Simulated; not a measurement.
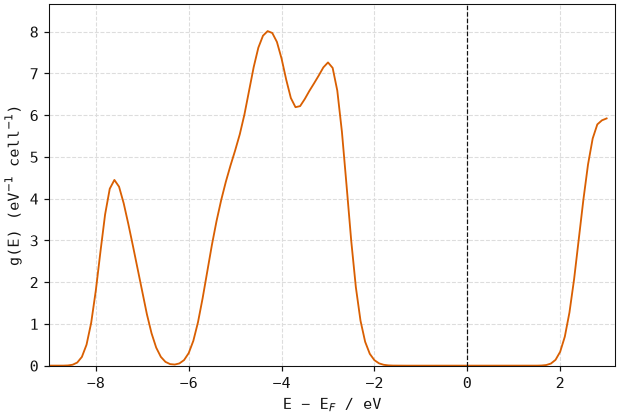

Density of states. Energies are counted from the Fermi level. The DOS curve is built from the levels of the k mesh with Gaussians 0.55 eV wide, which also blur the band edges; ripples of that width can come from the mesh.

The material is ScHO$_{2}$, space group Cmc2_1, 8 atoms in the primitive cell, relaxed with r2SCAN+rVV10; a = 6.64 Å, b = 6.64 Å, c = 4.02 Å, α = 90.00°, β = 90.00°, γ = 151.72°.

Method: PBE, built-in PAW set, no spin polarisation, no spin-orbit coupling, 8×8×6 k mesh, 420 eV cutoff, Fermi-Dirac smearing of 0.02 eV.

Metal or insulator, going by the density of states?

Answer. There is a gap; over the k points computed it is 4.51 eV (direct to within 0.02 eV).

LDA, GGA and most meta-GGA functionals understate gaps. The cell is at 4 GPa in this functional. The cell comes from a database of computed structures, and whether it is the stable form of this composition wasn't checked.

Timing: the PBE band structure behind this (8 atoms in its input) took 3.8 s on 4 threads of AMD EPYC 9R45 (Zen 5), with a peak memory of 0.57 GiB. The host was shared, and the program was a development build.
